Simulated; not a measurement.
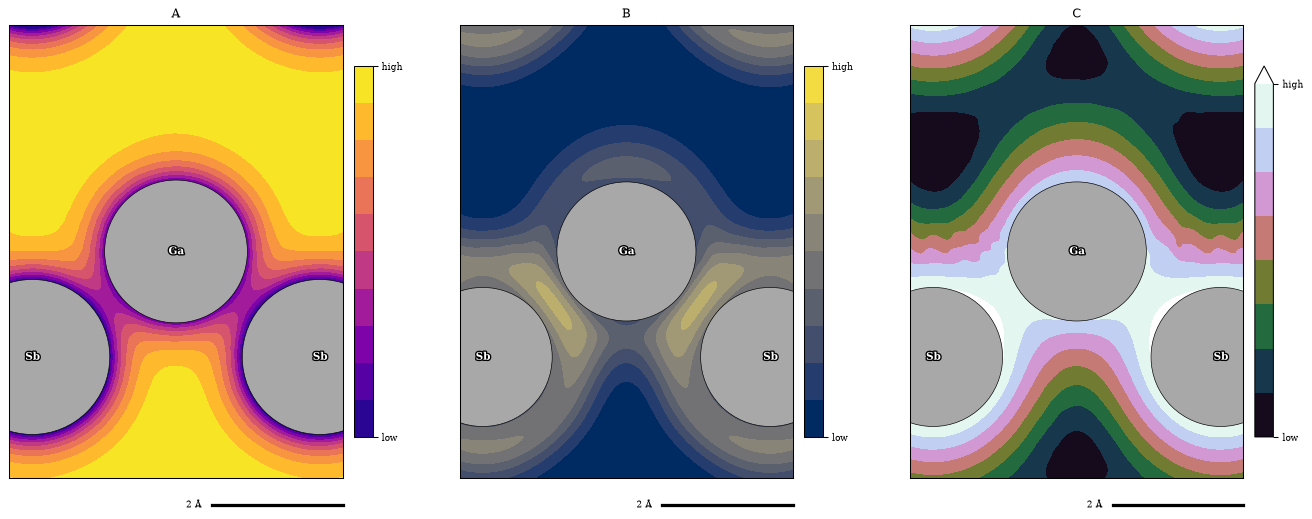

GaSb: 3 fields on the (100) plane of the conventional cell, with unlabelled colour scales. Grey discs cover the atomic cores.

Space group Imm2; not relaxed (largest force 0.4 eV/Å).

These are results of an electronic-structure code, DFT PBE, scalar-relativistic, plane waves, PAW, not measurements.

> Match the panels to the quantities (electron localisation function, electrostatic potential energy of an electron and valence pseudo-density).

Panel A: electrostatic potential energy of an electron (low next to the atoms, rising into the space between them). Panel B: electron localisation function. Panel C: valence pseudo-density. From the grid: Ga–Sb (2.73 Å): the density is about 0.38 e/Å³ at the midpoint; the ELF peaks at about 0.70 between the atoms.

The PBE single point behind this (2 atoms in its input) took 94 s (wall time) on 2 threads of Intel Xeon at 2.5 GHz (Skylake/Cascade Lake), with a peak memory of 0.92 GiB. The host was shared, and the program was a development build.
